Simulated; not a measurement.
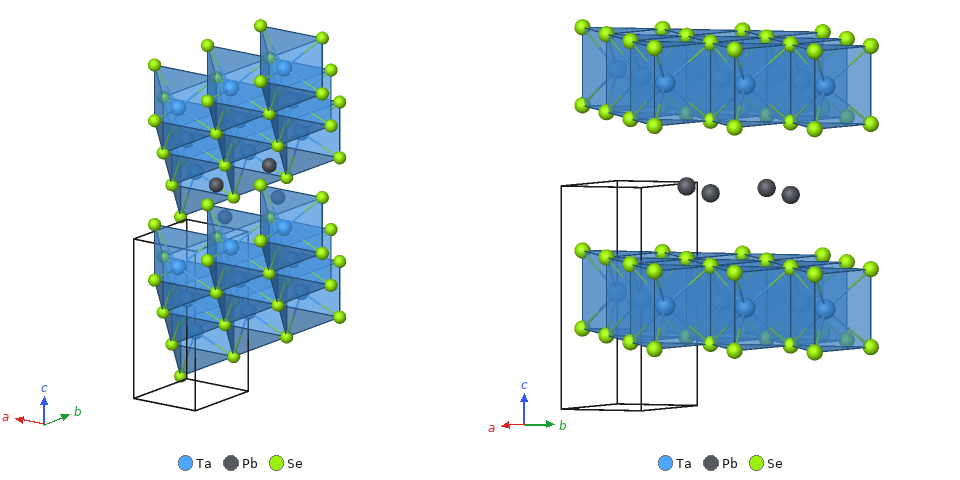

Polyhedra are drawn about Ta (bonds: Se–Ta below 2.9 Å); other atoms are plain spheres. Two views of the same piece.

System TaPbSe2 (space group P-6m2, No. 187); source of the atomic positions: a calculation's input that goes back to an entry of the Crystallography Open Database (an earlier step may have relaxed or displaced it).

Sharing among the drawn polyhedra:

```json
{"site": "Ta", "polyhedron": "TaSe6 trigonal prism", "corner-sharing neighbours": "0", "edge-sharing": "6", "face-sharing": "0", "bond (Å)": "2.61"}
```

They form layers of edge-sharing trigonal prisms parallel to (001). Their corner atoms also have Pb as close neighbours (those links are not drawn).

Run time: the PBE single point behind this (4 atoms in its input) took 3.8 min (wall time) on one thread of Intel Xeon Platinum 8175M (Skylake/Cascade Lake). The host was shared with other jobs. The program was a development build.
